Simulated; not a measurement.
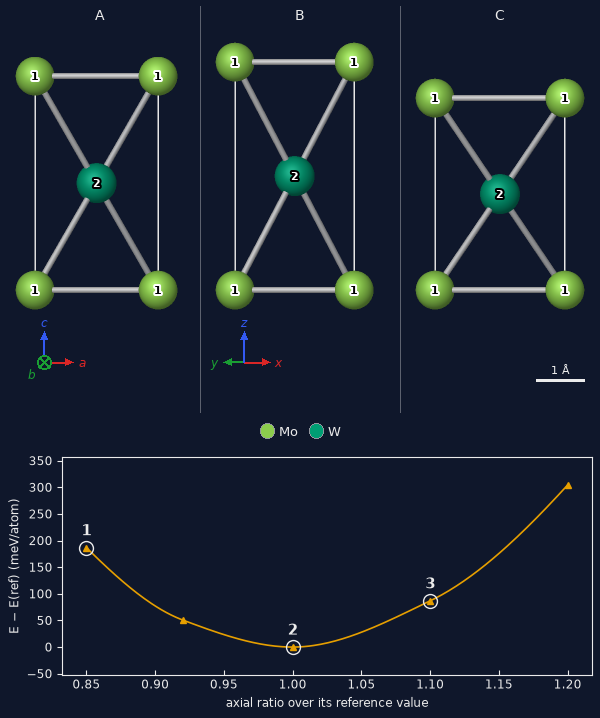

Energy scan for a crystal of MoW (Cmmm), in which the ratio of the cell's length along z to its lengths across, counted as 1 for the reference, is changed at fixed volume (a c/a path), with the atoms kept at their fractional coordinates. x, y and z are the Cartesian axes of the input. The frames are shuffled; the numbered points of the plot belong to them. Style: ball-and-stick. Shown: the cell of the calculation, along the b axis.

Theory: DFT PBEsol, scalar-relativistic, plane waves, PAW. Set-up: plane-wave cutoff 420 eV; k-point mesh 20 × 20 × 12; occupations gaussian; smearing width 0.15 eV; no spin polarisation. Energies (free energies at the smearing named) are counted from the cell as listed in its source, which wasn't relaxed.

Match the frames to the points.

Point 1 is frame C (the relative ratio 0.85, 187 meV/atom); 2 is frame A (the relative ratio 1.00, 0 meV/atom); 3 is frame B (the relative ratio 1.10, 87 meV/atom). The lowest computed point lies at the relative ratio 1.00 (0 meV/atom). The end points stand at 187 meV/atom (0.85) and 304 meV/atom (1.20). The unrelaxed reference is under a pressure of −5.8 GPa. The distortion keeps the space group Cmmm. At the relative ratio 1.20 the cell of the drawing goes a 2.736 → 2.575 Å, b 2.736 → 2.575 Å, c 4.487 → 5.066 Å.

Cost: 5 of the runs behind this (PBEsol single point; inputs of 2 atoms) needed 23 to 30 s of wall time each (median 24 s), on one thread (processor not recorded). Launch command: `dft run input.yaml --threads 1 --pin off --max-ram 1228MiB --backend cpu --events-out ev --progress --plain --runs-dir out`. The program was a development build.
